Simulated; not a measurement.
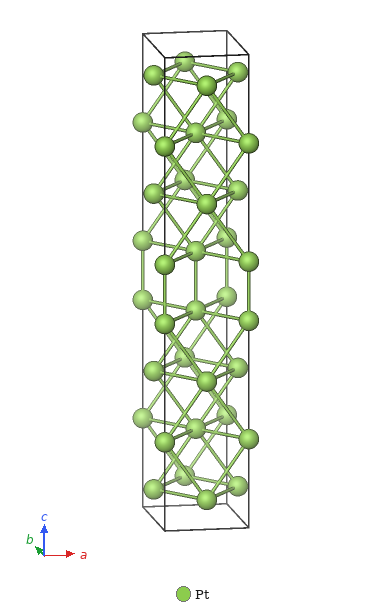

View slightly off an axis, drawn as a ball-and-stick model. The conventional unit cell is outlined; an atom on or near a face, edge or corner is repeated at each equivalent position.

Pt, space group Fmmm (No. 69), a = 3.14 Å, b = 4.44 Å, c = 17.76 Å, α = 90.00°, β = 90.00°, γ = 90.00°.

Electronic-structure method: DFT r2SCAN, scalar-relativistic, plane waves, PAW. Parameters: plane-wave cutoff 500 eV, k-points about 0.11 Å⁻¹ apart, Gaussian smearing of 0.15 eV, no spin polarisation.

Is it conducting or gapped at this level?

Answer. No gap: in this calculation bands cross the Fermi level.

Give the pressure and its sign.

Answer. The computed pressure is 14.5 GPa (compressed: it would expand). The stress isn't hydrostatic: its largest component is 21.6 GPa in size.

The structure comes from a structure listed in the Materials Project. The cell was then strained or its atoms displaced on purpose. It went into a calculation with the program.

At this level of theory the run's own cell isn't at rest (compressed, at 15 GPa and forces up to 6.9 eV/Å), so its distances can differ from those at equilibrium, the more so the softer the solid.

The r2SCAN single point behind this (4 atoms in its input) took 41 s (wall time) on 2 threads of AMD EPYC 9R45 (Zen 5), with a peak memory of 2.2 GiB. Command: `dft run input.yaml --threads 2 --pin off --max-ram 5120MiB --backend cpu --events-out ev --progress --plain --runs-dir out`. The host was shared with other jobs. The program was a development build.
